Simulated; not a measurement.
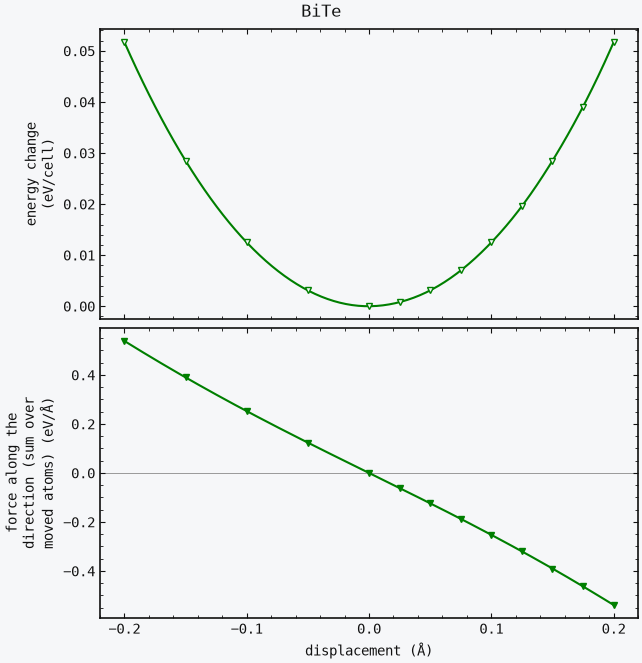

Plotted: energy change and force along the direction (sum over moved atoms) against displacement for BiTe, space group Fm-3m (No. 225).

Cell as given: a = 4.575 Å, b = 4.575 Å, c = 4.575 Å, α = 60.00°, β = 60.00°, γ = 60.00°; 2 atoms.

How it was computed, with an electronic-structure code: all atoms of one element of a crystal moved along a line, all else fixed, by plane-wave density functional theory with PAW datasets, free energies less that of the undisturbed cell; scalar-relativistic. Level: PBE, no spin polarisation.

```tsv
setting	value
wave cutoff	420 eV
k mesh	14×14×14
occupations	Gaussian
smearing width	0.15 eV
k shift	(0, 0, 0) (mesh steps)
start	as given
moved element	Bi
direction	(0, 0, -1) (Cartesian unit vector)
```

The points at displacement −0.15, −0.05, 0.1 and 0.2 follow from computed ones by symmetry.

The numbers behind the figure:

| displacement (Å) | energy change (eV/cell) | force along the direction (sum over moved atoms) (eV/Å) |
| --- | --- | --- |
| −0.200 | 0.0517 | 0.54 |
| −0.150 | 0.0285 | 0.39 |
| −0.100 | 0.0125 | 0.25 |
| −0.050 | 0.0031 | 0.12 |
| 0.000 | 0.0000 | 0.00 |
| 0.025 | 0.0008 | −0.06 |
| 0.050 | 0.0031 | −0.12 |
| 0.075 | 0.0070 | −0.19 |
| 0.100 | 0.0125 | −0.25 |
| 0.125 | 0.0196 | −0.32 |
| 0.150 | 0.0285 | −0.39 |
| 0.175 | 0.0391 | −0.46 |
| 0.200 | 0.0517 | −0.54 |

Note: reference crystal is not relaxed.

Timing: 9 of the runs behind this (PBE single point; inputs of 2 atoms) took 2 to 28 s of wall time each (median 26 s), on one thread of AMD EPYC 9R45 (Zen 5) or Intel Xeon Platinum 8259CL (Skylake/Cascade Lake). Launch command: `dft run input.yaml --threads 1 --pin off --max-ram 2560MiB --backend cpu --events-out ev --progress --plain --runs-dir out`. The hosts were shared with other jobs. The program was a development build.
